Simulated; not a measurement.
```yaml
crystal:
  lattice:
    - [4.79203, 0.00000, 0.00000]
    - [-2.39601, 4.15002, 0.00000]
    - [0.00000, 0.00000, 13.08167]
  atoms:
    - { symbol: Al, position: [0.33333, 0.66667, 0.01883] }
    - { symbol: Al, position: [0.00000, 0.00000, 0.35216] }
    - { symbol: Al, position: [0.66667, 0.33333, 0.68549] }
    - { symbol: Al, position: [0.00000, 0.00000, 0.14784] }
    - { symbol: Al, position: [0.66667, 0.33333, 0.48117] }
    - { symbol: Al, position: [0.33333, 0.66667, 0.81451] }
    - { symbol: Al, position: [0.33333, 0.66667, 0.31451] }
    - { symbol: Al, position: [0.00000, 0.00000, 0.64784] }
    - { symbol: Al, position: [0.66667, 0.33333, 0.98117] }
    - { symbol: Al, position: [0.66667, 0.33333, 0.18549] }
    - { symbol: Al, position: [0.33333, 0.66667, 0.51883] }
    - { symbol: Al, position: [0.00000, 0.00000, 0.85216] }
    - { symbol: O, position: [0.30668, 0.30668, 0.25000] }
    - { symbol: O, position: [0.97335, 0.64001, 0.58333] }
    - { symbol: O, position: [0.64001, 0.97335, 0.91667] }
    - { symbol: O, position: [0.00000, 0.69332, 0.25000] }
    - { symbol: O, position: [0.66667, 0.02665, 0.58333] }
    - { symbol: O, position: [0.33333, 0.35999, 0.91667] }
    - { symbol: O, position: [0.69332, 0.00000, 0.25000] }
    - { symbol: O, position: [0.35999, 0.33333, 0.58333] }
    - { symbol: O, position: [0.02665, 0.66667, 0.91667] }
    - { symbol: O, position: [0.35999, 0.02665, 0.08333] }
    - { symbol: O, position: [0.02665, 0.35999, 0.41667] }
    - { symbol: O, position: [0.69332, 0.69332, 0.75000] }
    - { symbol: O, position: [0.66667, 0.64001, 0.08333] }
    - { symbol: O, position: [0.33333, 0.97335, 0.41667] }
    - { symbol: O, position: [0.00000, 0.30668, 0.75000] }
    - { symbol: O, position: [0.97335, 0.33333, 0.08333] }
    - { symbol: O, position: [0.64001, 0.66667, 0.41667] }
    - { symbol: O, position: [0.30668, 0.00000, 0.75000] }
```

Space group R-3c; computed pressure about 6 GPa in this cell.

Level of theory: Kohn-Sham DFT of a periodic cell, revPBE, built-in PAW.

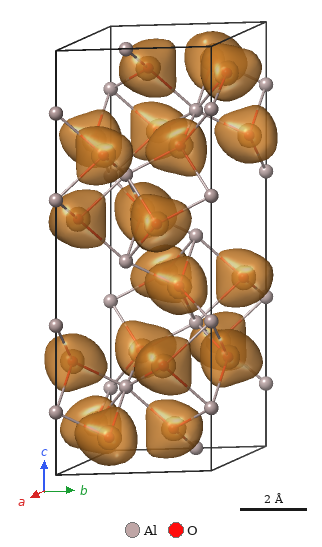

Al₂O₃. Isosurface of the ELF at 0.7 (orange), seen slightly off an axis. Core shells and regions of very low density are left out. Sticks mark near contacts.

In a PAW calculation such maps are meaningful between the atoms, not at the nuclei.

**Describe the localisation domains.**

The surface consists of 18 regions on O in which the atom's valence shell and bonds are merged, counted in one cell of 30 atoms. Any copies at cell faces, edges or corners count once.

Values along some short contacts:
Al–O (1.87 Å): the ELF peaks at about 0.85 in the valence shell of O, 0.7 Å from its nucleus, and is about 0.80 at the midpoint. Al–O (1.99 Å): the ELF peaks at about 0.85 in the valence shell of O, 0.7 Å from its nucleus, and is about 0.75 at the midpoint.

**Metal or insulator at this level of theory?**

It is gapped, with a Kohn–Sham gap of 6.0 eV at the computed k-points (the band edges may lie off the mesh, which would make the gap smaller).

The revPBE single point behind this (10 atoms in its input) took 3.6 s (wall time) on 2 threads of Intel Xeon at 2.6 GHz (Ice Lake), with a peak memory of 0.47 GiB. The command was `dft run input.yaml --threads 2 --pin off --max-ram 5120MiB --backend cpu --events-out ev --progress --plain --runs-dir out`. The host was shared with other jobs. The program was a development build.
